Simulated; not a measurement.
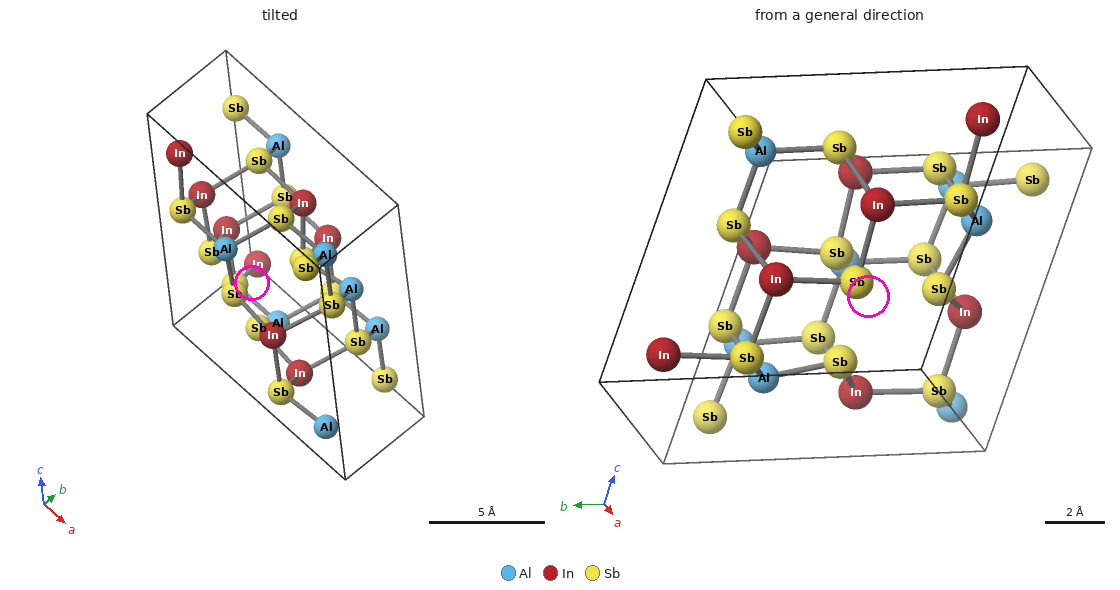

This ball-and-stick model is shown slightly off an axis and from a general direction. The lines enclose the supercell; boundary atoms appear with their images. The host is AlInSb2, in a cell of 32 sites, and the cell carries a charge of -3. A ring marks the defect's site.

How does this supercell depart from the perfect host?

An aluminium vacancy. Around the empty site lie four Sb at about 2.4 to 2.5 Å.

The calculation used DFT PBE, scalar-relativistic, plane waves, PAW, with plane waves to 420 eV, a 2×2×2 sampling of the Brillouin zone, Gaussian smearing of 0.02 eV, collinear spins.

Does the cell have a net magnetic moment?

No net moment in this solution.

The atoms were relaxed in the host's cell with DFT PBE, scalar-relativistic, plane waves, PAW.

Timing: the PBE relaxation behind this (31 atoms in its input) took 3.9 min (wall time) on 4 threads of Intel Xeon Platinum 8259CL (Skylake/Cascade Lake), with a peak memory of 4.7 GiB. The machine was shared, so the time is rough. The program was a development build.
